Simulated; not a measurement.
## Geometry relaxation of SnGe$_{2}$ (part 2 of 2)

Continued. System: SnGe$_{2}$ (6 atoms in the cell). Method: DFT PBE, scalar-relativistic, plane waves, PAW, no spin polarisation; cutoff 420 eV, 8×8×8 k-mesh, Gaussian smearing of 0.1 eV. The structure was made by swapping elements on the sites of another compound; it need not be a known phase. It belongs to a series of runs on one base structure; here: Ti -> Sn on all its sites, cell and atoms relaxed.

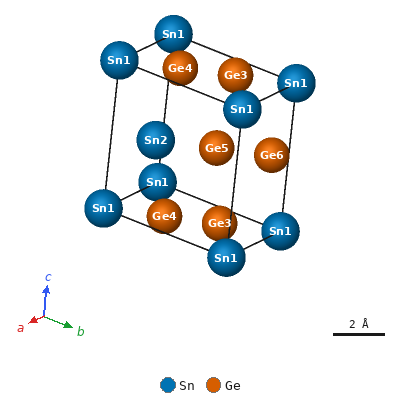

Fig. 1: The geometry at step 3 of the log (spheres-only view of the reduced cell, seen slightly off an axis; atoms are numbered from 1 in the order of the input).

### Output, continued
```
  k-point 0: bands = ["-14.1739", "-14.1614", "-14.1587", "-14.1549", "-14.1523", "-14.1396", "-14.1392", "-14.1330", "-14.1294", "-14.1222", "-14.1212", "-14.1151", "-14.1122", "-14.1103", "-14.1069", "-14.1032", "-14.0961", "-14.0949", "-14.0915", "-14.0608", "-10.9303", "-10.9299", "-10.9202", "-10.9146", "-10.9127", "-10.9107", "-10.9045", "-10.9032", "-10.8911", "-10.8723", "-1.6150", "2.7392", "3.7524", "4.8005", "5.0634", "5.4604", "5.5624", "7.3902", "7.4143", "7.5580", "7.7788", "7.8973", "8.0021", "10.9221", "11.2651", "12.5327", "13.5224", "15.2846", "16.2091", "16.8088", "17.4395"]
  k-point 1: bands = ["-14.1734", "-14.1623", "-14.1583", "-14.1551", "-14.1512", "-14.1401", "-14.1385", "-14.1340", "-14.1306", "-14.1222", "-14.1200", "-14.1156", "-14.1125", "-14.1111", "-14.1062", "-14.1040", "-14.0964", "-14.0942", "-14.0896", "-14.0616", "-10.9308", "-10.9282", "-10.9218", "-10.9146", "-10.9126", "-10.9102", "-10.9042", "-10.9013", "-10.8918", "-10.8729", "-1.4952", "2.6485", "3.5441", "4.2304", "4.7403", "5.2686", "5.8865", "6.9456", "7.3958", "7.7965", "8.3703", "8.6778", "9.1314", "10.1963", "11.8806", "12.5320", "13.7887", "14.5187", "15.5898", "16.4600", "17.2311"]
  k-point 2: bands = ["-14.1722", "-14.1638", "-14.1574", "-14.1546", "-14.1491", "-14.1435", "-14.1374", "-14.1346", "-14.1303", "-14.1232", "-14.1214", "-14.1162", "-14.1144", "-14.1089", "-14.1062", "-14.1040", "-14.0966", "-14.0936", "-14.0857", "-14.0637", "-10.9307", "-10.9260", "-10.9237", "-10.9146", "-10.9137", "-10.9070", "-10.9044", "-10.8977", "-10.8932", "-10.8747", "-1.1370", "2.3248", "2.8833", "3.4987", "4.2164", "5.0257", "6.5257", "6.8609", "7.7817", "8.4996", "8.9537", "9.8002", "10.3128", "10.9301", "12.1688", "12.8800", "13.0502", "13.4132", "15.3567", "15.5052", "16.0918"]
  k-point 94: bands = ["-14.1732", "-14.1732", "-14.1582", "-14.1582", "-14.1484", "-14.1484", "-14.1447", "-14.1447", "-14.1251", "-14.1251", "-14.1173", "-14.1173", "-14.1067", "-14.1067", "-14.0997", "-14.0997", "-14.0964", "-14.0964", "-14.0686", "-14.0686", "-10.9307", "-10.9307", "-10.9227", "-10.9227", "-10.9091", "-10.9091", "-10.8954", "-10.8954", "-10.8839", "-10.8839", "0.2427", "0.2427", "3.1883", "3.1883", "4.9837", "4.9837", "5.7379", "5.7379", "7.4027", "7.4027", "11.2809", "11.2809", "11.5967", "11.5967", "12.7236", "12.7236", "14.0200", "14.0200", "14.5644", "14.5644", "15.8384"]
--- Relaxed structure (3 steps of the walk, 3 accepted, 1 SCFs on fresh bases) ---
  F+E_penalty+E_count = -29226.78739661 eV   max|allowed force component| = 6.059e-3 eV/Å   (the final SCF, on the basis selected at the relaxed cell)
  cell:  # Å, volume = 133.6832 Å³
    - [-2.010502183112666e-32, 5.189166437855773, 4.463281196465899]
    - [2.885990512050706, -2.3532413920138392e-32, 4.463281196465899]
    - [2.885990512050706, 5.189166437855773, -4.1449119439724545e-33]
  atoms:
    - { symbol: Sn, position: [1.2197687775426541e-20, 1.2197687775426616e-20, -1.2197687775426741e-20] }
    - { symbol: Sn, position: [0.24999999999999997, 0.24999999999999997, 0.24999999999999997] }
    - { symbol: Ge, position: [0.6557318495956752, 0.6557318495956752, 0.3442681504043247] }
    - { symbol: Ge, position: [0.34426815040432474, 0.34426815040432474, 0.6557318495956752] }
    - { symbol: Ge, position: [0.5942681504043245, 0.5942681504043247, 0.9057318495956754] }
    - { symbol: Ge, position: [0.905731849595675, 0.9057318495956752, 0.5942681504043249] }
```

### Trajectory as extended XYZ (Å, eV, eV/Å), 4 frames, from step=1 to step=4
```
6
Lattice="0.0000 5.1859 4.4443 2.8947 0.0000 4.4443 2.8947 5.1859 0.0000" Properties=species:S:1:pos:R:3:forces:R:3 step=1 energy=-29226.78659 pressure_GPa=0.13
Sn    0.0000    0.0000    0.0000    0.0000   0.0000   0.0000
Sn    1.4474    2.5929    2.2221    0.0000   0.0000   0.0000
Ge    2.8947    5.1859    5.8290    0.0000   0.0000   0.0004
Ge    2.8947    5.1859    3.0596    0.0000   0.0000  -0.0004
Ge    4.3421    7.7788    5.2817    0.0000   0.0000  -0.0004
Ge    4.3421    7.7788    8.0511    0.0000   0.0000   0.0004
6
Lattice="0.0000 5.1903 4.4610 2.8901 0.0000 4.4610 2.8901 5.1903 0.0000" Properties=species:S:1:pos:R:3:forces:R:3 step=2 energy=-29226.78720 pressure_GPa=-0.05
Sn    0.0000    0.0000    0.0000    0.0000   0.0000   0.0000
Sn    1.4451    2.5951    2.2305    0.0000   0.0000   0.0000
Ge    2.8901    5.1903    5.8490    0.0000   0.0000   0.0085
Ge    2.8901    5.1903    3.0730    0.0000   0.0000  -0.0085
Ge    4.3352    7.7854    5.3035    0.0000   0.0000  -0.0085
Ge    4.3352    7.7854    8.0795    0.0000   0.0000   0.0085
6
Lattice="0.0000 5.1892 4.4633 2.8860 0.0000 4.4633 2.8860 5.1892 0.0000" Properties=species:S:1:pos:R:3:forces:R:3 step=3 energy=-29226.78735 pressure_GPa=0.01
Sn    0.0000    0.0000    0.0000    0.0000   0.0000   0.0000
Sn    1.4430    2.5946    2.2316    0.0000   0.0000   0.0000
Ge    2.8860    5.1892    5.8534    0.0000   0.0000   0.0060
Ge    2.8860    5.1892    3.0731    0.0000   0.0000  -0.0060
Ge    4.3290    7.7838    5.3048    0.0000   0.0000  -0.0060
Ge    4.3290    7.7838    8.0851    0.0000   0.0000   0.0060
6
Lattice="0.0000 5.1892 4.4633 2.8860 0.0000 4.4633 2.8860 5.1892 0.0000" Properties=species:S:1:pos:R:3:forces:R:3 step=4 energy=-29226.78740 pressure_GPa=0.01
Sn    0.0000    0.0000    0.0000    0.0000   0.0000   0.0000
Sn    1.4430    2.5946    2.2316    0.0000   0.0000   0.0000
Ge    2.8860    5.1892    5.8534    0.0000   0.0000   0.0061
Ge    2.8860    5.1892    3.0731    0.0000   0.0000  -0.0061
Ge    4.3290    7.7838    5.3048    0.0000   0.0000  -0.0061
Ge    4.3290    7.7838    8.0851    0.0000   0.0000   0.0061
```

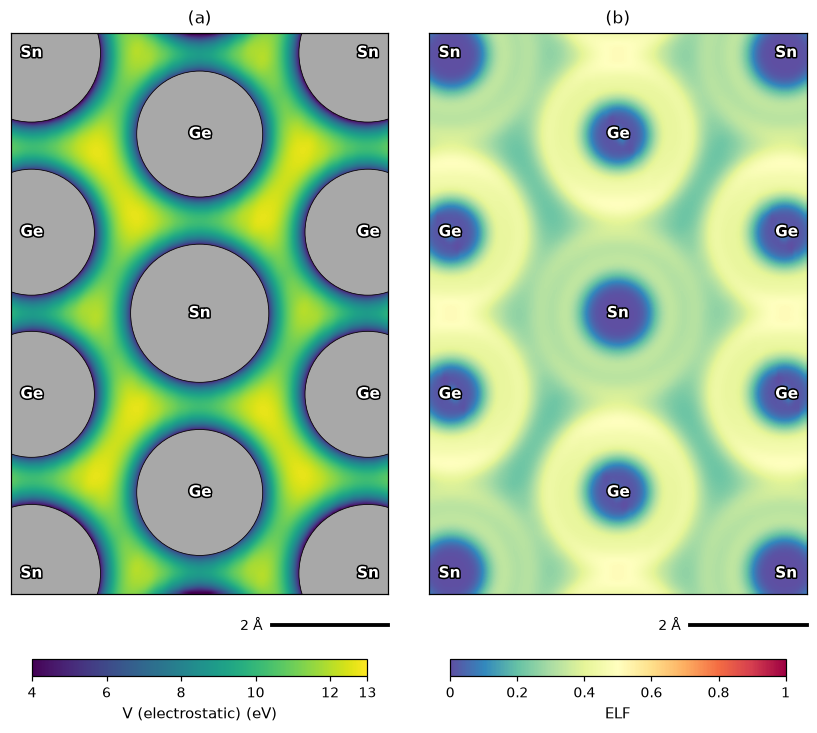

Fig. 2: (a) electrostatic potential (local pseudopotential plus Hartree) felt by an electron; (b) ELF on the (001) plane of the conventional cell. Grey discs, where drawn, cover atomic cores. The section cuts through Sn and Ge sites. Sn–Ge (3.07 Å): the ELF is about 0.40 at the midpoint, as expected for metallic bonding. Outside the cores the potential energy rises away from the atoms and is highest about 1.8 Å from the nearest atoms; outside the discs it spans about 8 eV, and its zero is arbitrary. The fields are those of the smooth PAW valence density.

The run was set up as follows.

### The input
```yaml
crystal:
  lattice:
    - [0.0, 5.1858590832, 4.4442938385]
    - [2.8947110539, 0.0, 4.4442938385]
    - [2.8947110539, 5.1858590832, 0.0]
  atoms:
    - { symbol: Sn, position: [0.0, 0.0, 0.0] }
    - { symbol: Sn, position: [0.25, 0.25, 0.25] }
    - { symbol: Ge, position: [0.6557838306, 0.6557838306, 0.3442161694] }
    - { symbol: Ge, position: [0.3442161694, 0.3442161694, 0.6557838306] }
    - { symbol: Ge, position: [0.5942161694, 0.5942161694, 0.9057838306] }
    - { symbol: Ge, position: [0.9057838306, 0.9057838306, 0.5942161694] }
basis:
  ecutwfc: 420
kpoints:
  mp_grid: { grid: [8, 8, 8] }
hamiltonian:
  xc: pbe
scf:
  occupations: { method: gaussian, width: 0.1 }
output:
  forces: true
  stress: true
  eigenvalues: true
  write_density: true
  write_potential: true
  elf: true
  volumetric_format: npy
relax:
  adjacent_minimum: "off"
  f_tol: 0.01
  max_steps: 60
  cell: { stress_tol: 0.1 }
```

Command:
```bash
dft run input.yaml --threads 1 --pin off --max-ram 2560MiB --backend cpu --events-out ev --progress --plain --runs-dir out
```

### Results in brief

```tsv
quantity	value
outcome	converged
space group (tolerance 0.01 Å)	Fddd (70)
electrons treated	84
free energy	−29226.7874 eV
Fermi energy	10.654 eV
gap on the k-point mesh	none (metallic)
pressure	0.01 GPa
final volume	133.68 Å³
largest force (length of the vector) at the end	0.006 eV/Å
final cell	a = 6.845 Å, b = 5.315 Å, c = 5.938 Å, α = 74.70°, β = 48.50°, γ = 56.80°
hardware	1 thread of Arm Neoverse V2, 24 GiB of memory available, shared host
wall time	2.2 min
peak memory	0.72 GiB
```
